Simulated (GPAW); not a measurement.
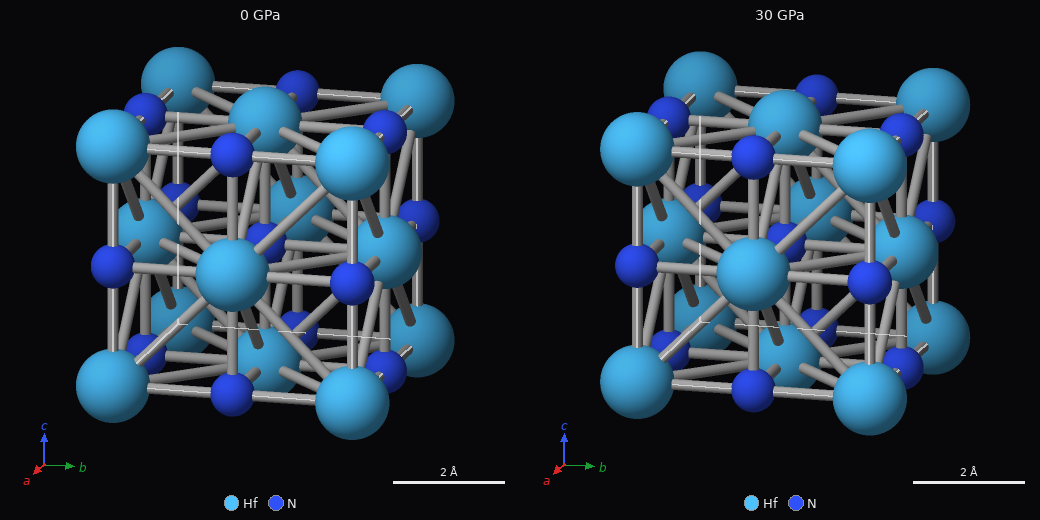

HfN, rock salt (NaCl type), space group Fm-3m (No. 225), relaxed (cell and atoms) under a series of hydrostatic pressures; the conventional cell is drawn at the lowest and the highest, to one scale (sticks follow a distance rule). The start was a structure as deposited in the Crystallography Open Database.

Alike in all runs: GPAW 26.7.0; functional PBEsol; potentials PAW data sets generated in the run's folder for this functional; cutoff 800 eV; k mesh 10 × 10 × 10 on the run's cell of 2 atoms; occupations fermi-dirac, width 0.05 eV; no spin polarisation; no spin-orbit coupling.

| pressure (GPa) | volume (Å³/atom) | a (Å) |
| --- | --- | --- |
| 0.0 | 11.417 | 4.504 |
| 2.0 | 11.340 | 4.493 |
| 5.1 | 11.227 | 4.478 |
| 10.3 | 11.049 | 4.455 |
| 20.0 | ? | ? |
| 29.9 | 10.484 | 4.377 |

**Fit a third-order Birch-Murnaghan equation to the rows given and use it to fill in the volume that is left out.**

The fit gives V0 = 11.42 Å³/atom, B0 = 292 GPa and B0′ = 4.3, which puts the volume at 20.0 GPa at 10.75 Å³/atom. The run gave volume 10.752 Å³/atom; a 4.414 Å.

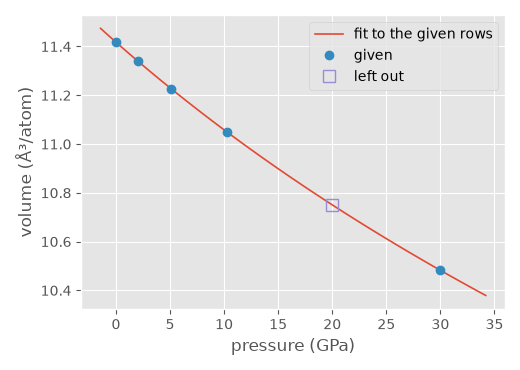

Volume against pressure, with the fit. The structure was kept in its own symmetry, so a change to another phase within this range wouldn't be seen.

Caveat: later steps reuse the first step's grids; spin-orbit coupling is left out, which matters for Hf, if less for volumes and forces than for levels.

Timing: 6 timed runs behind this (PBEsol cell relaxation; inputs of 2 atoms) took 30 to 43 s of wall time each (median 31 s), on one thread of AMD EPYC 9R45 (Zen 5). The hosts were shared with other jobs.
